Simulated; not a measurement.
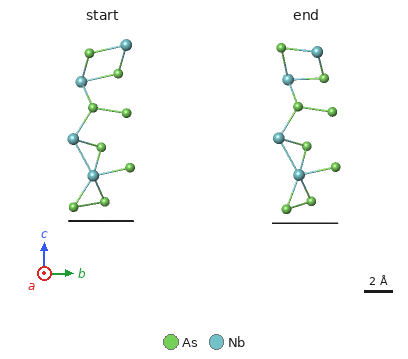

The structure of a slab of composition NbAs2 (cut from the C2/m phase) before (left) and after (right) a relaxation, at one scale.

Style: ball-and-stick. Shown: the 2 × 1 repeat of the cell, outlined in the plane, without the vacuum, along the a axis.

Case: (0 0 1) slab, atoms relaxed. The slab is the (0 0 1) face of NbAs2.

All numbers below come from DFT PBEsol, scalar-relativistic, plane waves, PAW. Settings: plane-wave cutoff 420 eV; k-point mesh 11 × 8 × 1; occupations gaussian; smearing width 0.1 eV; no spin polarisation; dipole correction; atoms relaxed in a fixed cell; force threshold 0.02 eV/Å; at most 60 steps.

Q: What changed between the two?

A: The run was cut off at its time limit before the relaxation converged, so the last structure is only a point on the way. The energy falls by 1.033 eV per cell of the calculation in 8 geometry steps. Largest force component: 1.4 eV/Å at the start, 0.55 eV/Å at the end. The largest move relative to the structure's centre is that of a Nb atom, 1.06 Å at 62° to the normal (−c side). Largest moves by element: Nb 1.06 Å, As 0.96 Å. The cell stays as it was. Some distances before and after: As–As 3.044 → 4.139 Å, As–As 2.450 → 2.935 Å, As–As 3.359 → 3.005 Å, As–As 2.832 → 2.518 Å. Bond angles that change, for instance: Nb–Nb–As 105.9° → 148.8°, As–Nb–As 68.1° → 105.9°, Nb–As–Nb 111.9° → 74.9°. Cost: 40 min on 1 thread of Arm Neoverse V2 (shared host), peak memory 1.5 GiB.
